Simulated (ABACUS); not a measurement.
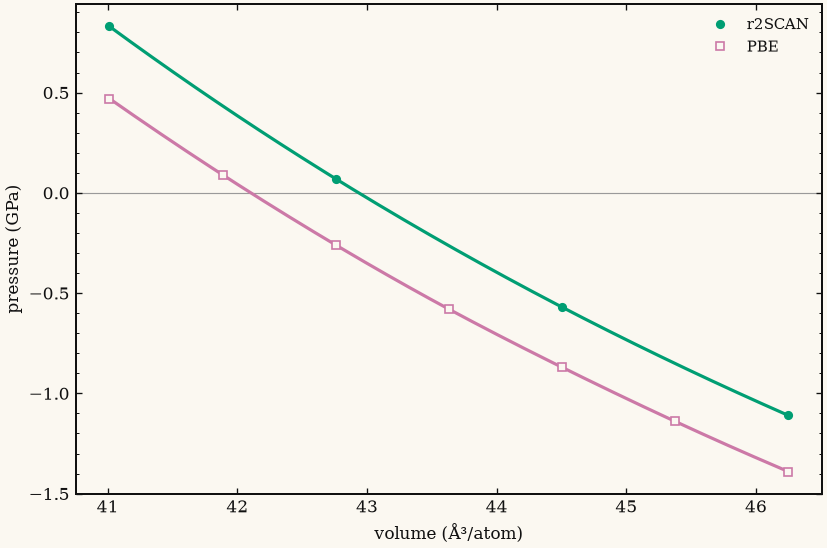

The figure shows the pressure against volume, with one curve for each functional, for Ca (space group Fm-3m).

How it was computed, with ABACUS 3.10.1: DFT in plane waves or numerical atomic orbitals with pseudopotentials, no spin polarisation; energies at scaled volumes of the given cell, shape and fractions fixed, counted from the fit's minimum, third-order Birch-Murnaghan fit. All runs: no spin polarisation.

```csv
setting,value
occupations,Fermi–Dirac
smearing width,0.05 eV
```

Settings that differ: r2SCAN: density cutoff 4300 eV, wave cutoff 1070 eV, k mesh 5×5×5, potentials SG15-ONCV-1.2-PBE; PBE: density cutoff 3700 eV, wave cutoff 925 eV, k mesh 8×8×8, potentials PseudoDojo-NC-SR-0.4.1-PBE-standard.

The numbers behind the figure:

r2SCAN:
| volume (Å³/atom) | pressure (GPa) |
| --- | --- |
| 41.01 | 0.83 |
| 42.76 | 0.07 |
| 44.50 | −0.57 |
| 46.25 | −1.11 |

PBE:
| volume (Å³/atom) | pressure (GPa) |
| --- | --- |
| 41.01 | 0.47 |
| 41.89 | 0.09 |
| 42.76 | −0.26 |
| 43.63 | −0.58 |
| 44.50 | −0.87 |
| 45.38 | −1.14 |
| 46.25 | −1.39 |

Note: coarse k mesh (r2SCAN).

Wall time of the runs: PBE equation of state (8 runs), 3.5 to 25 s each on 4 MPI ranks of AMD EPYC 9R14 (Zen 4); r2SCAN equation of state (5 runs), 7.1 to 30 s each on 4 MPI ranks of Intel Xeon Platinum 8488C (Sapphire Rapids). Launch command: `OMP_NUM_THREADS=1 mpirun -np 4 abacus > log`. This isn't a like-for-like benchmark. The hosts were shared, so the times are rough.
